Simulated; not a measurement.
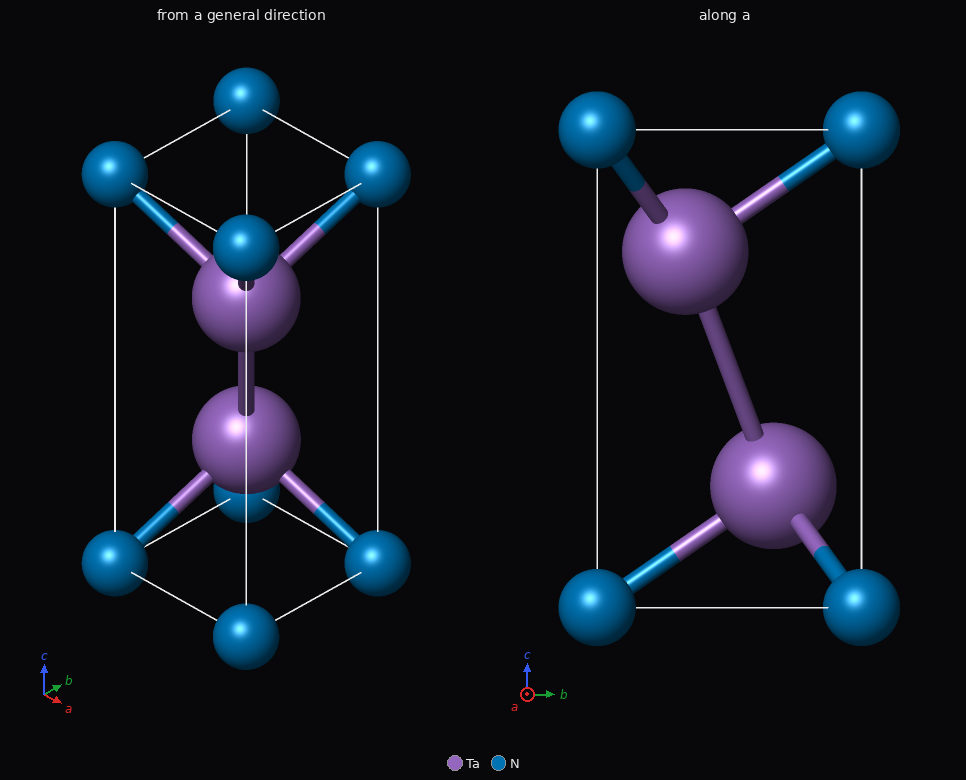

View from a general direction and along the a axis, drawn as a ball-and-stick model. The parallelepiped is the conventional unit cell.

Unit-cell dimensions: a = 3.19 Å, b = 3.19 Å, c = 5.00 Å, α = 90.00°, β = 90.00°, γ = 120.00°.

A stick is drawn for N–Ta up to 2.82 Å, Ta–Ta up to 3.19 Å (cut-off distances).

Question: What is the formula unit?

Answer: Ta$_{2}$N. The cell holds 2 Ta, 1 N, counting shared atoms by their share.

Question: Determine the space group.

Answer: P-3m1 (No. 164), with Ta on 2d and N on 1a.

Provenance: a structure listed in the Materials Project. Earlier steps of the study may have refined or changed the cell and positions. The program was used for an electronic-structure calculation on it.

At this level of theory the cell isn't at rest (stretched, at -19 GPa and force components up to 0.6 eV/Å), so its distances can differ from those at equilibrium, the more so the softer the solid.

Run time: the PBE single point behind this (3 atoms in its input) took 3.2 s on one thread (processor not recorded). Launch command: `dft run input.yaml --threads 1 --pin off --max-ram 1331MiB --backend cpu --events-out ev --progress --plain --runs-dir out`. The program was a development build.
